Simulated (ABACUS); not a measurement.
## Band-structure run of GaN

The run: band-structure run of GaN (F-43m, 2 atoms in the cell). Method and program: Kohn-Sham DFT of a periodic cell, M06-L, SG15 ONCV 1.2 PBE, no spin polarisation (ABACUS 3.10.1).

The structure derives from a Materials Project entry. It belongs to a series of runs on one base structure; here: bands on the converged density.

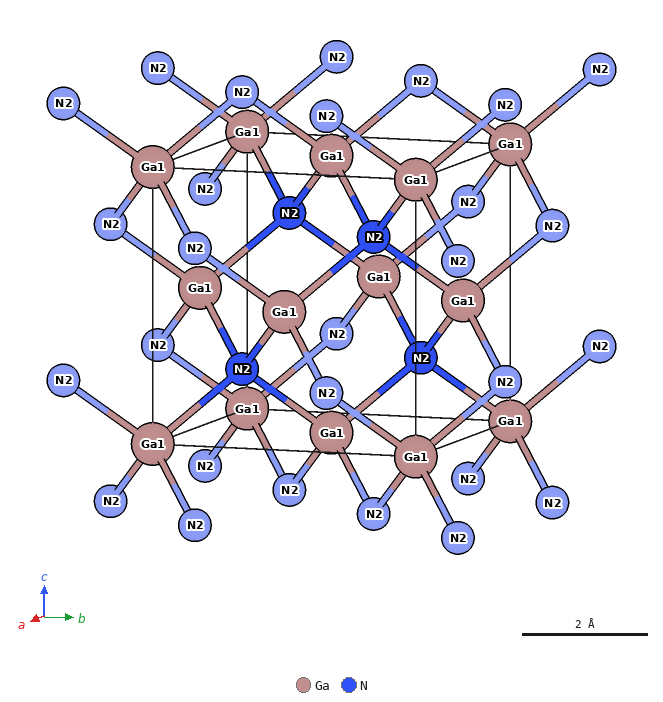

Figure 1. The structure (ball-and-stick view of the cell 4 times as large as that of the calculation, set on its symmetry axes, seen slightly off an axis; neighbours outside the cell are drawn fainter; atoms are numbered from 1 in the order of the input).

Key numbers

| quantity | value |
| --- | --- |
| outcome | converged |
| space group (tolerance 0.01 Å) | F-43m (216) |
| electrons treated | 18 |
| Fermi energy of the self-consistent step | 11.484 eV |
| gap on the band path | 1.72 eV |
| hardware | 4 threads of Intel Xeon (Granite Rapids), 16 GiB of memory available, shared host |
| wall time | 22 s (CPU time 86 s) |
| peak memory | 0.36 GiB |

Input file
```
INPUT_PARAMETERS
suffix              GaN
calculation         nscf
basis_type          pw
pseudo_dir          ./
symmetry            -1
dft_functional      MGGA_X_M06_L+MGGA_C_M06_L
ecutwfc             97.0
pseudo_rcut         10
nspin               1
nbands              19
ks_solver           dav
smearing_method     fd
smearing_sigma      0.00367493
scf_thr             1e-08
scf_nmax            100
mixing_type         broyden
mixing_beta         0.7
mixing_tau          1
init_chg            file
pw_diag_thr         1e-07
out_band            1
kpar                4
```

File STRU
```
ATOMIC_SPECIES
Ga 69.7230 Ga_ONCV_PBE-1.2.upf
N 14.0070 N_ONCV_PBE-1.2.upf

LATTICE_CONSTANT
1.8897261246

LATTICE_VECTORS
0.0000000000 2.2535006075 2.2535006075
2.2535006075 0.0000000000 2.2535006075
2.2535006075 2.2535006075 0.0000000000

ATOMIC_POSITIONS
Direct

Ga
0.0
1
0.0000000000 0.0000000000 0.0000000000 1 1 1

N
0.0
1
0.2500000000 0.2500000000 0.2500000000 1 1 1
```

File KPT
```
K_POINTS
12
Line
0.00000000 0.00000000 0.00000000 10 // G
0.50000000 0.00000000 0.50000000 10 // X
0.50000000 0.25000000 0.75000000 10 // W
0.37500000 0.37500000 0.75000000 10 // K
0.00000000 0.00000000 0.00000000 10 // G
0.50000000 0.50000000 0.50000000 10 // L
0.62500000 0.25000000 0.62500000 10 // U
0.50000000 0.25000000 0.75000000 10 // W
0.50000000 0.50000000 0.50000000 10 // L
0.37500000 0.37500000 0.75000000 1 // K
0.62500000 0.25000000 0.62500000 10 // U
0.50000000 0.00000000 0.50000000 1 // X
```

Launched with:
```bash
OMP_NUM_THREADS=1 mpirun -np 4 abacus > log
```

What the program printed
```
ABACUS v3.10.1

               Atomic-orbital Based Ab-initio Computation at UStc

 ------------------------------------------------------------------------------------

 READING GENERAL INFORMATION
                           global_out_dir = OUT.GaN/
                           global_in_card = INPUT
                               pseudo_dir = ./
                              orbital_dir =
                                    DSIZE = 4
                                    GSIZE = 1

 READING UNITCELL INFORMATION
                                    ntype = 2
                  lattice constant (Bohr) = 1.88973
              lattice constant (Angstrom) = 1

 READING ATOM TYPE 1
                               atom label = Ga
                      L=0, number of zeta = 1
                      L=1, number of zeta = 1
                      L=2, number of zeta = 1
             number of atom for this type = 1

 READING ATOM TYPE 2
                               atom label = N
                      L=0, number of zeta = 1
                      L=1, number of zeta = 1
                      L=2, number of zeta = 1
             number of atom for this type = 1

                        TOTAL ATOM NUMBER = 2
DIRECT COORDINATES
    atom                   x                   y                   z     mag                  vx                  vy                  vz
taud_Ga1            0.0000000000        0.0000000000        0.0000000000  0.0000        0.0000000000        0.0000000000        0.0000000000
taud_N1            0.2500000000        0.2500000000        0.2500000000  0.0000        0.0000000000        0.0000000000        0.0000000000

                          Volume (Bohr^3) = 154.454
                             Volume (A^3) = 22.8877

 Lattice vectors: (Cartesian coordinate: in unit of a_0)
                   +0             +2.2535             +2.2535
              +2.2535                  +0             +2.2535
              +2.2535             +2.2535                  +0
 Reciprocal vectors: (Cartesian coordinate: in unit of 2 pi/a_0)
            -0.221877           +0.221877           +0.221877
            +0.221877           -0.221877           +0.221877
            +0.221877           +0.221877           -0.221877
 The esolver type has been set to : ksdft_pw

                PAO radial cut off (Bohr) = 10

 Read in pseudopotential file is Ga_ONCV_PBE-1.2.upf
                     pseudopotential type = NC
          exchange-correlation functional = PBE
                 nonlocal core correction = 0
                        valence electrons = 13
                                     lmax = 2
                           number of zeta = 0
                     number of projectors = 6
                           L of projector = 0
                           L of projector = 0
                           L of projector = 1
                           L of projector = 1
                           L of projector = 2
                           L of projector = 2
 XC functional updated to : MGGA_X_M06_L+MGGA_C_M06_L
          exchange-correlation functional = MGGA_X_M06_L+MGGA_C_M06_L
                PAO radial cut off (Bohr) = 10

 Read in pseudopotential file is N_ONCV_PBE-1.2.upf
                     pseudopotential type = NC
          exchange-correlation functional = PBE
                 nonlocal core correction = 0
                        valence electrons = 5
                                     lmax = 1
                           number of zeta = 0
                     number of projectors = 4
                           L of projector = 0
                           L of projector = 0
                           L of projector = 1
                           L of projector = 1
 XC functional updated to : MGGA_X_M06_L+MGGA_C_M06_L
          exchange-correlation functional = MGGA_X_M06_L+MGGA_C_M06_L
     initial pseudo atomic orbital number = 0

 SETUP THE ELECTRONS NUMBER
            electron number of element Ga = 13
      total electron number of element Ga = 13
             electron number of element N = 5
       total electron number of element N = 5
            AUTOSET number of electrons:  = 18
                           occupied bands = 9
                                   NBANDS = 19
                                   NLOCAL = 18

%%%%%%%%%%%%%%%%%%%%%%%%%%%%%%%%%%%%%%%%%%%%%%%%%%%%%%%%%%%%%%%%%%%%%%%%%%%%%%%%%%%%%%%%%%%%%%%%%%%%%%%%%%
 Warning: the number of valence electrons in pseudopotential > 3 for Ga: [Ar] 3d10 4s2 4p1
 Pseudopotentials with additional electrons can yield (more) accurate outcomes, but may be less efficient.
 If you're confident that your chosen pseudopotential is appropriate, you can safely ignore this warning.
%%%%%%%%%%%%%%%%%%%%%%%%%%%%%%%%%%%%%%%%%%%%%%%%%%%%%%%%%%%%%%%%%%%%%%%%%%%%%%%%%%%%%%%%%%%%%%%%%%%%%%%%%%

 SETUP THE PLANE WAVE BASIS
 energy cutoff for charge/potential (unit:Ry) = 388
            fft grid for charge/potential = [ 40, 40, 40 ]
                        fft grid division = [ 1, 1, 1 ]
        big fft grid for charge/potential = [ 40, 40, 40 ]
                                     nbxx = 64000
                                     nrxx = 64000

 SETUP PLANE WAVES FOR CHARGE/POTENTIAL
                    number of plane waves = 19891
                         number of sticks = 955

 PARALLEL PW FOR CHARGE/POTENTIAL
     PROC   COLUMNS(POT)             PW
        1            955          19891
 --------------- sum -------------------
        1            955          19891
                            number of |g| = 240
                                  max |g| = 35.0513
                                  min |g| = 0

----------- Double Check Mixing Parameters Begin ------------
mixing_type: broyden
mixing_beta: 0.7
mixing_gg0: 1
mixing_gg0_min: 0.1
mixing_ndim: 8
----------- Double Check Mixing Parameters End ------------

 SETUP K-POINTS
                                    nspin = 1
                                   nkstot = 102
K-POINTS DIRECT COORDINATES
 KPOINTS    DIRECT_X    DIRECT_Y    DIRECT_Z  WEIGHT
       1  0.00000000  0.00000000  0.00000000  1.0000
       2  0.05000000  0.00000000  0.05000000  1.0000
       3  0.10000000  0.00000000  0.10000000  1.0000
       4  0.15000000  0.00000000  0.15000000  1.0000
       5  0.20000000  0.00000000  0.20000000  1.0000
       6  0.25000000  0.00000000  0.25000000  1.0000
       7  0.30000000  0.00000000  0.30000000  1.0000
       8  0.35000000  0.00000000  0.35000000  1.0000
       9  0.40000000  0.00000000  0.40000000  1.0000
      10  0.45000000  0.00000000  0.45000000  1.0000
      11  0.50000000  0.00000000  0.50000000  1.0000
      12  0.50000000  0.02500000  0.52500000  1.0000
      13  0.50000000  0.05000000  0.55000000  1.0000
      14  0.50000000  0.07500000  0.57500000  1.0000
      15  0.50000000  0.10000000  0.60000000  1.0000
      16  0.50000000  0.12500000  0.62500000  1.0000
      17  0.50000000  0.15000000  0.65000000  1.0000
      18  0.50000000  0.17500000  0.67500000  1.0000
      19  0.50000000  0.20000000  0.70000000  1.0000
      20  0.50000000  0.22500000  0.72500000  1.0000
      21  0.50000000  0.25000000  0.75000000  1.0000
      22  0.48750000  0.26250000  0.75000000  1.0000
      23  0.47500000  0.27500000  0.75000000  1.0000
      24  0.46250000  0.28750000  0.75000000  1.0000
      25  0.45000000  0.30000000  0.75000000  1.0000
      26  0.43750000  0.31250000  0.75000000  1.0000
      27  0.42500000  0.32500000  0.75000000  1.0000
      28  0.41250000  0.33750000  0.75000000  1.0000
      29  0.40000000  0.35000000  0.75000000  1.0000
      30  0.38750000  0.36250000  0.75000000  1.0000
[... 72 further k points ...]

           k-point number in this process = 26
       minimum distributed K point number = 25

[... K-POINTS CARTESIAN COORDINATES: 26 rows ...]

[... K-POINTS DIRECT COORDINATES: 26 rows ...]

 SETUP PLANE WAVES FOR WAVE FUNCTIONS
     energy cutoff for wavefunc (unit:Ry) = 97
              fft grid for wave functions = [ 40, 40, 40 ]
                    number of plane waves = 3143
                         number of sticks = 283

 PARALLEL PW FOR WAVE FUNCTIONS
     PROC   COLUMNS(POT)             PW
        1            283           3143
 --------------- sum -------------------
        1            283           3143

 SETUP NONLOCAL PSEUDOPOTENTIALS IN PLANE WAVE BASIS
 Ga non-local projectors:
 projector 1 L=0
 projector 2 L=0
 projector 3 L=1
 projector 4 L=1
 projector 5 L=2
 projector 6 L=2
 N non-local projectors:
 projector 1 L=0
 projector 2 L=0
 projector 3 L=1
 projector 4 L=1
      TOTAL NUMBER OF NONLOCAL PROJECTORS = 26

 Init Non-Local PseudoPotential table :
 Init Non-Local-Pseudopotential done.

                                     npwx = 2521

 -------------------------------------------
 NONSELF-CONSISTENT
 -------------------------------------------
                                 init_chg = file
 try to read charge from file
 Read in the charge density: OUT.GaN//GaN-CHARGE-DENSITY.restart
 try to read kinetic energy density from file
 Read in the kinetic energy density: OUT.GaN//GaN-TAU-DENSITY.restart

 PW ALGORITHM --------------- ION=   1  ELEC=   1--------------------------------
 k(1/102) Iter steps (avg)=19 threshold=1e-07
 k(2/102) Iter steps (avg)=15 threshold=1e-07
 k(3/102) Iter steps (avg)=14 threshold=1e-07
 k(4/102) Iter steps (avg)=13 threshold=1e-07
 k(5/102) Iter steps (avg)=12 threshold=1e-07
 k(6/102) Iter steps (avg)=13 threshold=1e-07
 k(7/102) Iter steps (avg)=14 threshold=1e-07
 k(8/102) Iter steps (avg)=18 threshold=1e-07
 k(9/102) Iter steps (avg)=22 threshold=1e-07
 k(10/102) Iter steps (avg)=21 threshold=1e-07
 k(11/102) Iter steps (avg)=16 threshold=1e-07
 k(12/102) Iter steps (avg)=17 threshold=1e-07
 k(13/102) Iter steps (avg)=19 threshold=1e-07
 k(14/102) Iter steps (avg)=28 threshold=1e-07
 k(15/102) Iter steps (avg)=18 threshold=1e-07
 k(16/102) Iter steps (avg)=23 threshold=1e-07
 k(17/102) Iter steps (avg)=20 threshold=1e-07
 k(18/102) Iter steps (avg)=23 threshold=1e-07
 k(19/102) Iter steps (avg)=22 threshold=1e-07
 k(20/102) Iter steps (avg)=20 threshold=1e-07
 k(21/102) Iter steps (avg)=22 threshold=1e-07
 k(22/102) Iter steps (avg)=23 threshold=1e-07
 k(23/102) Iter steps (avg)=23 threshold=1e-07
 k(24/102) Iter steps (avg)=22 threshold=1e-07
 k(25/102) Iter steps (avg)=20 threshold=1e-07
 k(26/102) Iter steps (avg)=18 threshold=1e-07
[... levels at 26 k points of this process ...]

 Density error is 0.00000000000
                          Error Threshold = 1.00000000000e-07
----------------------------------------------------------
     Energy           Rydberg                 eV
----------------------------------------------------------
 E_KohnSham     -150.3434508389      -2045.5275883921
 E_KS(sigma->0) -150.3434508387      -2045.5275883896
 E_Harris       -150.3434508389      -2045.5275883921
 E_band         0.6178398511         8.4061424270
 E_one_elec     -53.6368442179       -729.7667041024
 E_Hartree      42.2969945311        575.4801338979
 E_xc           -22.3292840355       -303.8054951432
 E_Ewald        -116.6743171162      -1587.4355230394
 E_entropy(-TS) -0.0000000004        -0.0000000050
 E_descf        0.0000000000         0.0000000000
 E_exx          0.0000000000         0.0000000000
 E_Fermi        0.8448033423         11.4941391448
----------------------------------------------------------

 charge density convergence is achieved
 final etot is -2045.5275884 eV
 EFERMI = 11.494139145 eV

 STATE ENERGY(eV) AND OCCUPATIONS    NSPIN == 1
 1/26 kpoint (Cartesian) = 0.0000 0.0000 0.0000 (2445 pws)
       1       -6.39016      0.0196078
       2       -2.88458      0.0196078
       3       -2.88458      0.0196078
       4       -2.88458      0.0196078
       5       -2.55943      0.0196078
       6       -2.55943      0.0196078
       7        10.5953      0.0196078
       8        10.5953      0.0196078
       9        10.5953      0.0196078
      10        12.3192    1.33595e-09
      11        21.5656        0.00000
      12        21.5656        0.00000
      13        21.5656        0.00000
      14        27.6003        0.00000
      15        30.4028        0.00000
      16        30.4028        0.00000
      17        30.4028        0.00000
      18        31.6986        0.00000
      19        31.6986        0.00000

 2/26 kpoint (Cartesian) = 0.0000 0.022188 0.0000 (2489 pws)
       1       -6.35312      0.0196078
       2       -2.87791      0.0196078
       3       -2.87791      0.0196078
       4       -2.87785      0.0196078
       5       -2.56260      0.0196078
       6       -2.55761      0.0196078
       7        10.1868      0.0196078
       8        10.5112      0.0196078
       9        10.5112      0.0196078
      10        12.7430    2.78719e-13
      11        21.2791    1.99997e-87
      12        21.6560        0.00000
      13        21.6560        0.00000
      14        27.7980        0.00000
      15        29.0112        0.00000
      16        30.5776        0.00000
      17        30.5776        0.00000
      18        31.7610        0.00000
      19        32.0260        0.00000

 3/26 kpoint (Cartesian) = 0.0000 0.044375 0.0000 (2517 pws)
       1       -6.24558      0.0196078
       2       -2.85721      0.0196078
       3       -2.85721      0.0196078
       4       -2.85548      0.0196078
       5       -2.56982      0.0196078
       6       -2.55229      0.0196078
       7        9.42469      0.0196078
       8        10.2743      0.0196078
       9        10.2743      0.0196078
      10        13.5368    3.54802e-20
      11        20.5915    1.87654e-81
      12        21.9151        0.00000
      13        21.9151        0.00000
      14        26.5777        0.00000
      15        29.3472        0.00000
      16        31.0967        0.00000
      17        31.0967        0.00000
      18        31.9482        0.00000
      19        32.2465        0.00000

 4/26 kpoint (Cartesian) = 0.0000 0.066563 0.0000 (2521 pws)
       1       -6.07872      0.0196078
       2       -2.82408      0.0196078
       3       -2.82408      0.0196078
       4       -2.81445      0.0196078
       5       -2.57471      0.0196078
       6       -2.54341      0.0196078
       7        8.60809      0.0196078
       8        9.92412      0.0196078
       9        9.92412      0.0196078
      10        14.3538    2.84231e-27
      11        19.7670    2.72695e-74
      12        22.3127        0.00000
      13        22.3127        0.00000
      14        24.9263        0.00000
      15        30.7255        0.00000
      16        31.9438        0.00000
      17        31.9438        0.00000
      18        32.2604        0.00000
      19        32.6150        0.00000

 5/26 kpoint (Cartesian) = 0.0000 0.088751 0.0000 (2501 pws)
       1       -5.87173      0.0196078
       2       -2.78067      0.0196078
       3       -2.78067      0.0196078
       4       -2.76312      0.0196078
       5       -2.55360      0.0196078
       6       -2.53229      0.0196078
       7        7.79605      0.0196078
       8        9.50996      0.0196078
       9        9.50996      0.0196078
      10        15.0380    3.23947e-33
      11        18.9826    1.77198e-67
      12        22.8120        0.00000
      13        22.8120        0.00000
      14        23.5854        0.00000
      15        32.1354        0.00000
      16        32.6976        0.00000
      17        33.0916        0.00000
      18        33.0916        0.00000
      19        33.3123        0.00000

 6/26 kpoint (Cartesian) = 0.0000 0.11094 0.0000 (2477 pws)
       1       -5.65095      0.0196078
       2       -2.73871      0.0196078
       3       -2.73075      0.0196078
       4       -2.73075      0.0196078
       5       -2.51988      0.0196078
       6       -2.45114      0.0196078
       7        7.00364      0.0196078
       8        9.07953      0.0196078
       9        9.07953      0.0196078
      10        15.4156    1.70171e-36
      11        18.3823    2.90033e-62
      12        22.6688        0.00000
      13        23.3761        0.00000
      14        23.3761        0.00000
      15        32.9106        0.00000
      16        33.2589        0.00000
      17        34.4994        0.00000
      18        34.4994        0.00000
      19        34.8061        0.00000

[... levels at 20 further k points ...]

 --------------------------------------------
 !FINAL_ETOT_IS -2045.527588392072 eV
 --------------------------------------------

 Output bands in file: OUT.GaN/BANDS_1.dat
```

Standard output
```
ABACUS
v3.10.1

               Atomic-orbital Based Ab-initio Computation at UStc

 dft_functional readin is: MGGA_X_M06_L+MGGA_C_M06_L
 dft_functional in pseudopot file is: PBE
 Please make sure this is what you need
 dft_functional readin is: MGGA_X_M06_L+MGGA_C_M06_L
 dft_functional in pseudopot file is: PBE
 Please make sure this is what you need

%%%%%%%%%%%%%%%%%%%%%%%%%%%%%%%%%%%%%%%%%%%%%%%%%%%%%%%%%%%%%%%%%%%%%%%%%%%%%%%%%%%%%%%%%%%%%%%%%%%%%%%%%
 Warning: the number of valence electrons in pseudopotential > 3 for Ga: [Ar] 3d10 4s2 4p1
 Pseudopotentials with additional electrons can yield (more) accurate outcomes, but may be less efficient.
 If you're confident that your chosen pseudopotential is appropriate, you can safely ignore this warning.
%%%%%%%%%%%%%%%%%%%%%%%%%%%%%%%%%%%%%%%%%%%%%%%%%%%%%%%%%%%%%%%%%%%%%%%%%%%%%%%%%%%%%%%%%%%%%%%%%%%%%%%%%

 UNIFORM GRID DIM        : 40 * 40 * 40
 UNIFORM GRID DIM(BIG)   : 40 * 40 * 40
func,idMGGA_X_M06_L 203
func,idMGGA_C_M06_L 233
 ---------------------------------------------------------
 ---------------------------------------------------------
 SPIN    KPOINTS         PROCESSORS  THREADS
 1       102             4           4
 ---------------------------------------------------------
 Use plane wave basis
 ---------------------------------------------------------
 ELEMENT NATOM       XC
 Ga      1
 N       1
 ---------------------------------------------------------
 Initial plane wave basis and FFT box
 ---------------------------------------------------------
 -------------------------------------------
 NONSELF-CONSISTENT :
 -------------------------------------------
 START CHARGE      : file
 ITER       ETOT/eV          EDIFF/eV         DRHO         DKIN     TIME/s
 DA1     -2.04552759e+03   0.00000000e+00   0.0000e+00   0.0000e+00  21.21
```
